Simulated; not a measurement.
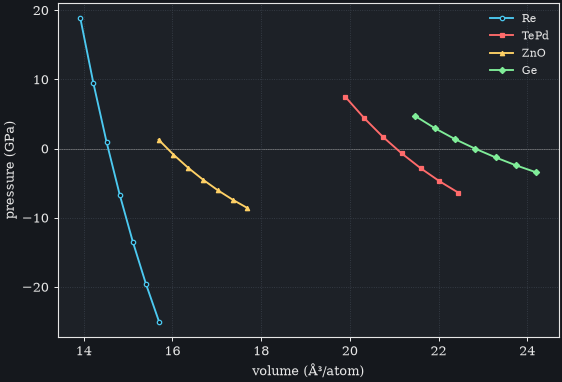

Method: all-electron LAPW DFT, no spin polarisation; energies at scaled volumes of the given cell, shape and fractions fixed, counted from the fit's minimum, third-order Birch-Murnaghan fit. Level: PBEsol.

- occupations: Fermi–Dirac
- smearing width: 0.05 eV
- potentials: all electron LAPW, scalar relativistic

Pressure against volume, with one curve for each compound, for Ge, Re, TePd and ZnO (all in space group P6_3/mmc (No. 194)).

Settings that differ: Re: k mesh 11×11×3; TePd: k mesh 7×7×5; ZnO: k mesh 9×9×4; Ge: k mesh 8×8×4.

The fitted equilibrium volumes, smallest first, are Re 14.549, ZnO 15.883, TePd 21.040, Ge 22.819 Å³/atom. The fitted bulk moduli, smallest first, are Ge 66.6, ZnO 101.2, TePd 116.2, Re 389.0 GPa. For Re, the pressure falls from 18.86 GPa at volume 13.92 Å³/atom to −25.04 GPa at 15.70 Å³/atom, and changes sign near 14.55 Å³/atom. For TePd, the pressure falls from 7.47 GPa at volume 19.90 Å³/atom to −6.35 GPa at 22.44 Å³/atom, and changes sign near 21.05 Å³/atom. For ZnO, the pressure falls from 1.29 GPa at volume 15.69 Å³/atom to −8.59 GPa at 17.69 Å³/atom, and changes sign near 15.89 Å³/atom.

Caveats: the atomic fractions, and in a volume scan the shape, are frozen while scaling, which makes layered, chain and framework solids too stiff.

Timing: 4 timed runs behind this (PBEsol equation of state; inputs of 4 atoms) took 94 s to 3.1 min of wall time each, on 2 threads of various AMD EPYC, Arm Neoverse and Intel Xeon processors. The hosts were shared, and the program was a development build.
